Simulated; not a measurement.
Cell and atoms:

```
Si O
1.0
     4.23659    0.00000    0.00000
     0.00000    4.23659    0.00000
     0.00000    0.00000    2.68998
Si O
2 4
Direct
  0.00000 0.00000 0.00000
  0.50000 0.50000 0.50000
  0.30696 0.30696 0.00000
  0.19304 0.80696 0.50000
  0.69304 0.69304 0.00000
  0.80696 0.19304 0.50000
```

Interpret the file: composition, symmetry and coordination.

Answer. The material is SiO2. It belongs to space group P4_2/mnm (No. 136) and has a primitive tetragonal lattice. Among the common structure types it is rutile. With Z = 2, the cell contains 2 Si, 4 O. The Si atoms are each bonded to six O in a distorted octahedral arrangement at 1.77 to 1.84 Å. The O atoms are each bonded to three Si at 1.77 to 1.84 Å. The bonds build a three-dimensional framework.

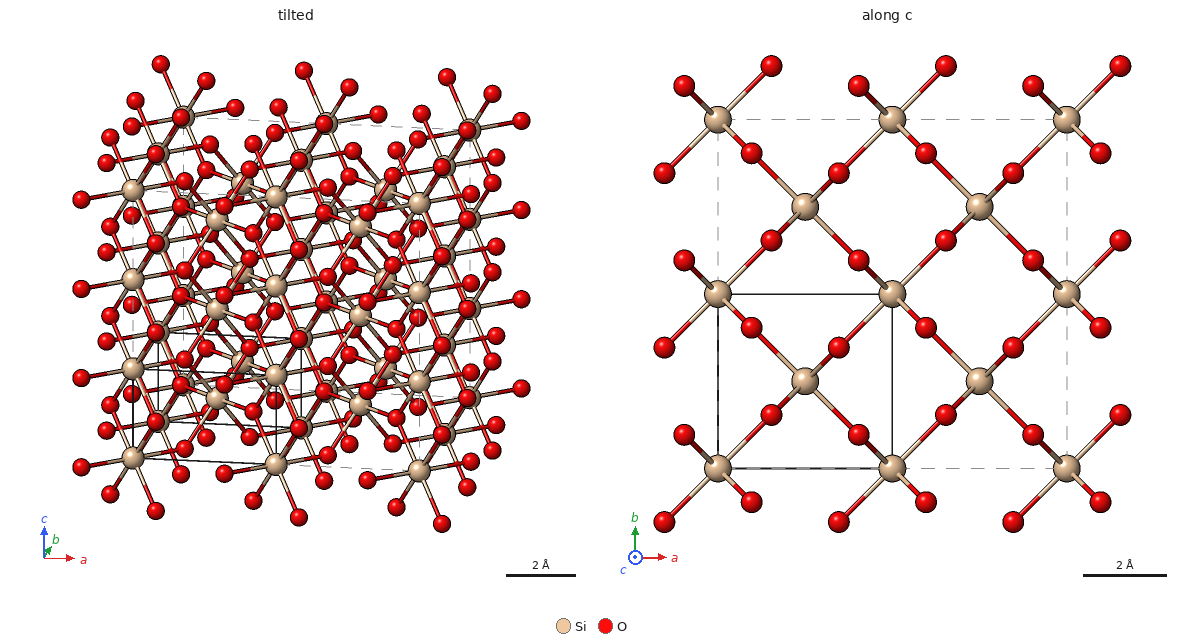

An orthographic ball-and-stick view of the structure, slightly off an axis and along the c axis. A block of 2×2×3 cells is shown, with one conventional unit cell in solid outline. Some atoms of the next cells are drawn as well.

The structure comes from a structure as deposited in the Crystallography Open Database, with elements exchanged, so it need not be a known form of the compound. What is shown is the relaxed result from DFT PBE, scalar-relativistic, plane waves, PAW.

Run time: the PBE cell relaxation behind this (6 atoms in its input) took 3.6 s of wall time on 2 threads of Arm Neoverse V1, with a peak memory of 0.34 GiB. The command was `dft run input.yaml --threads 2 --pin off --max-ram 5120MiB --backend cpu --events-out ev --progress --plain --runs-dir out`. The host was shared with other jobs. The program was a development build.
